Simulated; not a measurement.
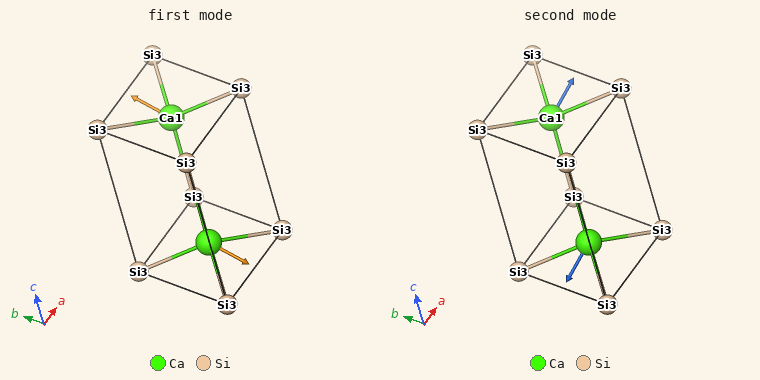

The system is Ca2Si (Fm-3m, No. 225; 3 atoms in the cell); the picture shows the reference structure; its two panels give the patterns of the first and the second mode as arrows. The energy is mapped over two normal modes frozen in (zone-centre modes of the 3-atom cell of this scan). The first coordinate is: amplitude of mode 4 (195 cm⁻¹), largest displacement; the second: amplitude of mode 5 (195 cm⁻¹), largest displacement. Nothing is relaxed (the cell and all other modes fixed). The scan uses a 9 × 9 grid; 15 points were computed and 66 follow by symmetry. Points are written as (first, second). All energies are given in meV per cell relative to the lowest grid point. All numbers below come from DFT LDA, scalar-relativistic, plane waves, PAW. Settings: cutoff 420 eV, k-mesh 8×8×8, gaussian smearing 0.05 eV, no spin polarisation.

Its coordinates:

```xyz
3
Lattice="0.0000 3.5017 3.5017 3.5017 0.0000 3.5017 3.5017 3.5017 0.0000" Properties=species:S:1:pos:R:3 pbc="T T T"
Ca    5.2526    5.2526    5.2526
Ca    1.7509    1.7509    1.7509
Si    0.0000    0.0000    0.0000
```

Range: amplitude of mode 4 (195 cm⁻¹), largest displacement from −0.163 to 0.163 Å; amplitude of mode 5 (195 cm⁻¹), largest displacement from −0.163 to 0.163 Å.

Predict the map.

Answer. The lowest grid point is at (0.000 Å, 0.000 Å). No other kind of well shows on this grid. The highest grid point, (−0.163 Å, −0.163 Å), lies 299 meV above the lowest.

| second ↓, first → | −0.163 | −0.122 | −0.082 | −0.041 | 0.000 | 0.041 | 0.082 | 0.122 | 0.163 |
| --- | --- | --- | --- | --- | --- | --- | --- | --- | --- |
| 0.163 | 299 | 234 | 188 | 161 | 152 | 161 | 188 | 234 | 299 |
| 0.122 | 234 | 168 | 122 | 94 | 85 | 94 | 122 | 168 | 234 |
| 0.082 | 188 | 122 | 75 | 47 | 37 | 47 | 75 | 122 | 188 |
| 0.041 | 161 | 94 | 47 | 19 | 9 | 19 | 47 | 94 | 161 |
| 0.000 | 152 | 85 | 37 | 9 | 0 | 9 | 37 | 85 | 152 |
| −0.041 | 161 | 94 | 47 | 19 | 9 | 19 | 47 | 94 | 161 |
| −0.082 | 188 | 122 | 75 | 47 | 37 | 47 | 75 | 122 | 188 |
| −0.122 | 234 | 168 | 122 | 94 | 85 | 94 | 122 | 168 | 234 |
| −0.163 | 299 | 234 | 188 | 161 | 152 | 161 | 188 | 234 | 299 |

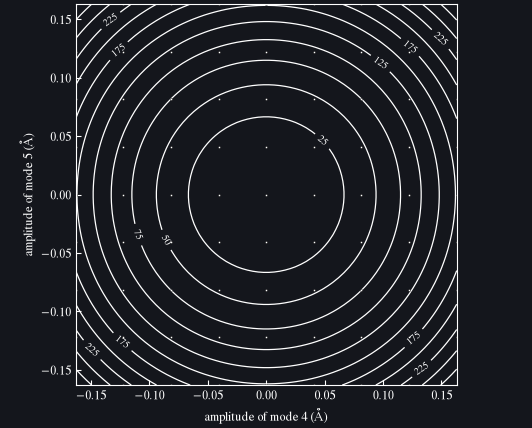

In the figure: contour lines labelled in meV, dots at the grid points. Between grid points the surface is interpolated.

Each point was launched as `dft run input.yaml --threads 1 --pin off --max-ram 2048MiB --backend cpu --events-out ev --progress --plain --runs-dir out`. Time for the 15 points that were run: 6 min on 1 thread of Arm Neoverse N1, with other jobs on the host.
